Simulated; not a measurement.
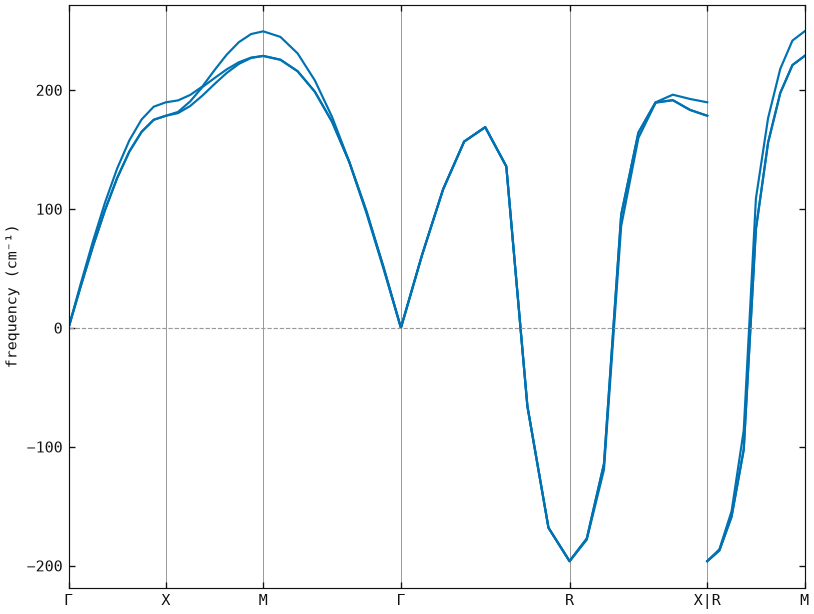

The figure shows the phonon dispersion along Γ–X–M–Γ–R–X|R–M for P, space group Pm-3m (No. 221). Imaginary frequencies are drawn as negative.

Structure:
```cif
data_structure
_symmetry_space_group_name_H-M 'P 1'
_symmetry_Int_Tables_number 1
_cell_length_a 2.4260
_cell_length_b 2.4260
_cell_length_c 2.4260
_cell_angle_alpha 90.000
_cell_angle_beta 90.000
_cell_angle_gamma 90.000
_cell_volume 14.28
loop_
_atom_site_label
_atom_site_type_symbol
_atom_site_fract_x
_atom_site_fract_y
_atom_site_fract_z
_atom_site_occupancy
P1 P 0.00000 0.00000 0.00000 1
```

Computed with an electronic-structure code: harmonic phonon frequencies at points of high symmetry, interpolated from the force constants of a q mesh with the long-range term in polar insulators, imaginary frequencies are negative; plane waves with PAW datasets, Γ-centred k mesh. Level: PBE with D3(BJ), no spin polarisation.

- wave cutoff: 420 eV
- k mesh: 20×20×20
- occupations: Fermi–Dirac
- smearing width: 0.15 eV
- volume relative to the relaxed cell: 1.02
- phonon method: linear response
- q mesh: 2×2×2

This calculation gives: highest frequency on the path 249.4 cm⁻¹, lowest frequency at R 196.3i cm⁻¹ and lowest frequency on the path 196.3i cm⁻¹.

Now the cell is compressed by 2.0 % in volume, to 14.00 Å³/atom. Predict the effect.

The highest frequency on the path rises from 249.4 to 252.7 cm⁻¹ (+1.3 %), the lowest frequency at R goes from 196.3i to 171.5i cm⁻¹ and the lowest frequency on the path goes from 196.3i to 171.5i cm⁻¹. The shift of the highest frequency on the path amounts to a Grüneisen parameter of 0.66. Both cells are dynamically unstable.

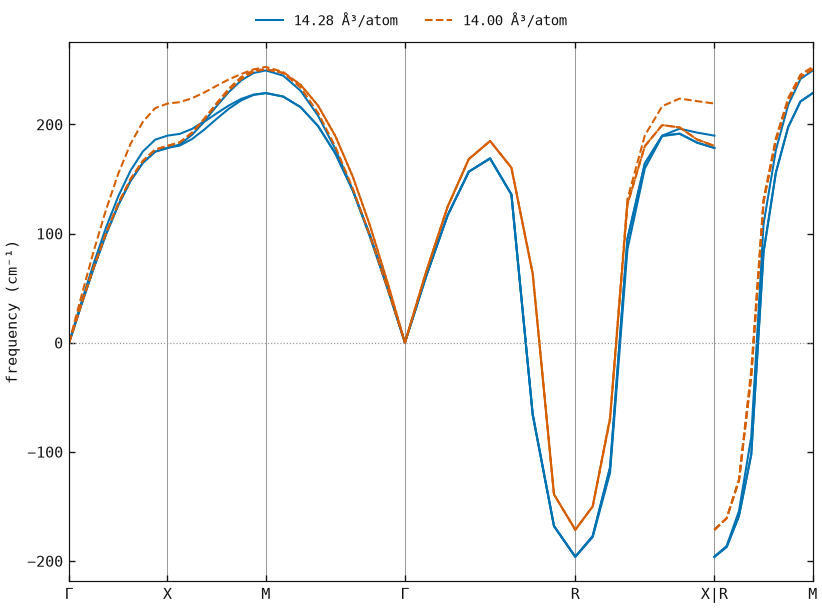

The two results together.

For 14.28 Å³/atom, limits of the calculation: levels loosely converged; lies under the reference phase in this functional; metal sensitive to the k mesh; vibrations at or below zero.

For 14.00 Å³/atom, limits of the calculation: lies under the reference phase in this functional; metal sensitive to the k mesh; vibrations at or below zero.

Run times: of two timed runs behind this (PBE+D3(BJ) phonon), the shorter took 52 s of wall time and the longer 54 s, on one thread of AMD EPYC 9R45 (Zen 5). Launch command: `dft run input.yaml --threads 1 --pin off --max-ram 3072MiB --backend cpu --events-out ev --progress --plain --runs-dir out`. The hosts were shared, and the program was a development build.
